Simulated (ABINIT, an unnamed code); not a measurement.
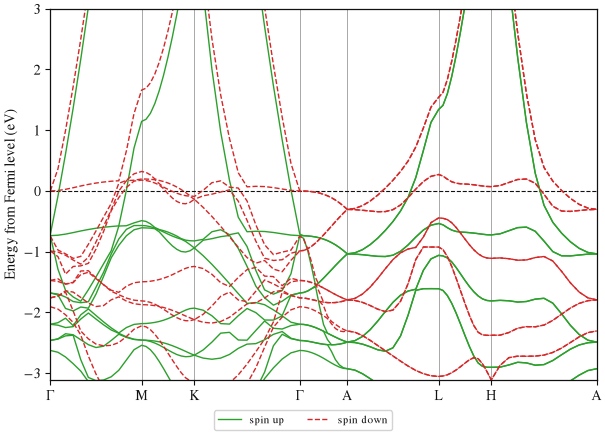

Band structure. Energies are counted from the Fermi level. The path runs straight from each named point to the next.

Question: Which system does the plot belong to?
A. bcc Pb, space group Im-3m (No. 229), 1 atom in the primitive cell (cubic a = 3.959 Å); PBEsol
B. bcc W, space group Im-3m, 1 atom in the primitive cell (cubic a = 3.165 Å); PBE
C. hcp Ni, space group P6_3/mmc (No. 194), 2 atoms in the cell (a = 2.448 Å, c = 4.073 Å (hexagonal axes)); PBEsol

Answer: C. A metal: bands cross the Fermi level along this path. A hexagonal (primitive) lattice: the path Γ–M–K–Γ–A–L–H–A runs through the special points of its Brillouin zone.

Level of theory: PBEsol, all-electron LAPW, collinear spin, ferromagnetic start, no spin-orbit coupling, 12×12×7 k mesh, Fermi-Dirac smearing of 0.05 eV; code unnamed.

The run ends ferromagnetic, with 1.30 μB a cell. The cell is at −3 GPa in this functional. This isn't the form of Ni at room conditions, which is fcc. Bands are joined in order of energy, so crossings between the computed points show as kinks or gaps.

Wall time of the runs: PBEsol band structure in the unnamed code (2 runs), 4.5 to 21 s each on 1 to 2 threads. They ran on various Arm Neoverse and Intel Xeon processors. The hosts were shared, so the times are rough. The unnamed code was a development build.
